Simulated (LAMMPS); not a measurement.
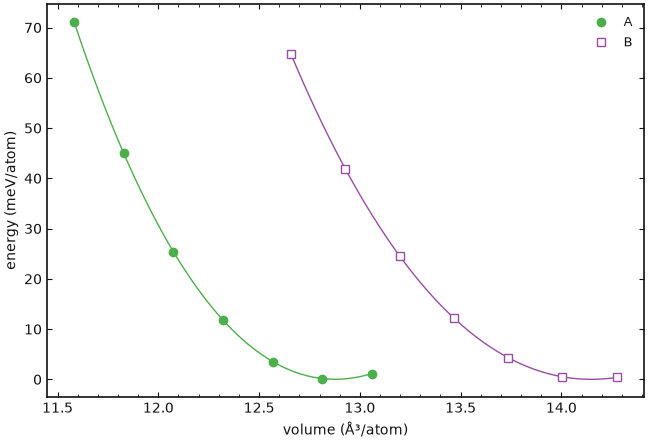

The figure compares two calculations of the energy against volume, each curve from its own zero. The first is for AlFe, space group Pm-3m (No. 221).

The cell holds 2 atoms.

Method: interatomic potential or force field; energies at scaled volumes of the given cell, shape and fractions fixed unless a setting frees them, counted from the fit's minimum, third-order Birch-Murnaghan fit (LAMMPS 22 Jul 2025 update 4).

| setting | value |
| --- | --- |
| method | MEAM |
| potentials | AlSiMgCuFe.meam |

In the second, Fe is replaced by Cu on all its sites, which gives AlCu in the same structure.

### Which of A and B is the second calculation, and what did the change do?

B. The equilibrium volume rises from 12.88 to 14.15 Å³/atom (+10 %) and the bulk modulus falls from 146 to 109 GPa (−25 %).

V0 and the bulk modulus come from third-order Birch–Murnaghan fits.

Of two timed runs behind this, the shorter took 0.16 s of wall time and the longer 1 s, on one thread of Arm Neoverse N1 or Intel Xeon Platinum 8488C (Sapphire Rapids). Launch command: `lmp -in in.lammps -log none -nocite`. The hosts were shared, so the times are rough.
